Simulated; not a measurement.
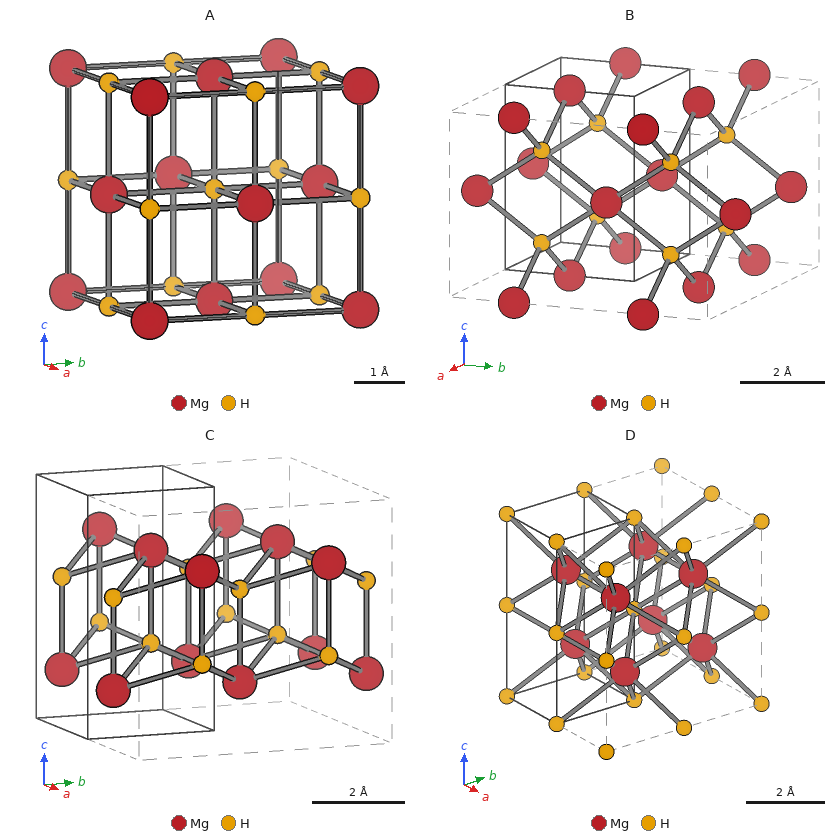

Four structures of MgH, each relaxed to rest (conventional cells in solid outline, small ones repeated, each panel with its own scale). Method: DFT PBE, scalar-relativistic, plane waves, PAW, without spin polarisation.

**What are the structures shown?**

A: rock salt (NaCl type), Fm-3m; B: 4 atoms a cell on a primitive tetragonal lattice, P4_2/mmc; C: 4 atoms a cell on a primitive tetragonal lattice, P4/nmm; D: anti-NiAs type, P6_3/mmc.

**Rank them by energy, lowest first.**

B, then C (+91 meV/atom), D (+108 meV/atom) and A (+212 meV/atom), energies at zero smearing.

**Collect the results in a table.**

| panel | structure | E − E(lowest) (meV/atom) | volume (Å³/atom) | gap (eV) |
| --- | --- | --- | --- | --- |
| B | P4_2/mmc | 0 | 12.7 | metal |
| C | P4/nmm | 91 | 12.1 | metal |
| D | P6_3/mmc | 108 | 11.5 | metal |
| A | Fm-3m | 212 | 11.8 | metal |

Some of these may be structure types tried for this composition rather than known phases, and the most stable form need not be among them. Gaps are taken on the k-mesh, the band path or extra points of each run.

Cost: 4 timed runs behind this (PBE cell relaxation; inputs of 2 to 4 atoms) needed 2.6 to 38 s of wall time each, on 1 to 2 threads of various Arm Neoverse and Intel Xeon processors. The hosts were shared with other jobs. The program was a development build.
